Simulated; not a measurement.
System: NbCo₂.

The calculation's input:

```
crystal:
  lattice:
    - [0.0, 3.387, 3.387]
    - [3.387, 0.0, 3.387]
    - [3.387, 3.387, 0.0]
  atoms:
    - { symbol: Nb, position: [0.75, 0.75, 0.75] }
    - { symbol: Nb, position: [0.5, 0.5, 0.5] }
    - { symbol: Co, position: [0.125, 0.625, 0.125] }
    - { symbol: Co, position: [0.125, 0.125, 0.625] }
    - { symbol: Co, position: [0.625, 0.125, 0.125] }
    - { symbol: Co, position: [0.125, 0.125, 0.125] }
hamiltonian:
  xc: pbesol
  pseudopotentials: { kind: paw }
kpoints:
  mp_grid: { grid: [7, 7, 7] }
scf:
  occupations: { method: fermi_dirac, width: 0.05 }
output:
  forces: true
  stress: true
  eigenvalues: true
  write_density: true
  write_potential: true
  elf: true
  volumetric_format: npy
```

Run with:

```sh
dft run input.yaml --threads 2 --pin off --max-ram 5632MiB --backend cpu --events-out ev --progress --plain --runs-dir out
```

Below, planes, directions and counts refer to the conventional cell (a = 6.77 Å, b = 6.77 Å, c = 6.77 Å, α = 90.00°, β = 90.00°, γ = 90.00°).

Space group Fd-3m; computed pressure about −13 GPa in this cell.

Method: Kohn-Sham DFT of a periodic cell, PBEsol, built-in PAW.

Question: What will maps of the valence pseudo-density and electron localisation function show?

Answer: Co–Co (2.39 Å): the density is about 0.41 e/Å³ at the midpoint; the ELF is about 0.30 at the midpoint: no shared electron pair shows on this line.
Nb–Co (2.81 Å): ρ is about 0.27 e/Å³ halfway; the ELF is about 0.25 at the midpoint (no shared electron pair shows on this line).
Nb–Nb (2.93 Å): the density is about 0.23 e/Å³ at the midpoint; the ELF is about 0.20 at the midpoint; no localised pair shows between them.

Question: Metal or insulator at this level of theory?

Answer: It has no gap at the Fermi level in this calculation.

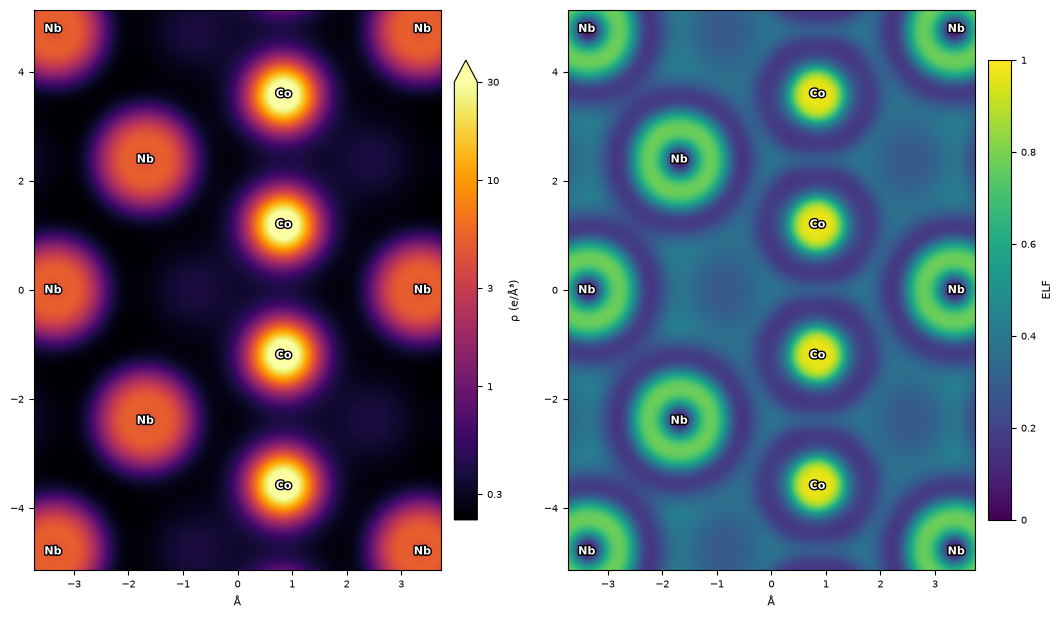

Computed valence pseudo-density and electron localisation function on the (101) plane of the conventional cell, in this order. 

Timing: the PBEsol single point behind this (6 atoms in its input) took 2.1 s of wall time on 2 threads of Intel Xeon 6975P-C (Granite Rapids), with a peak memory of 0.46 GiB. The host was shared with other jobs. The program was a development build.
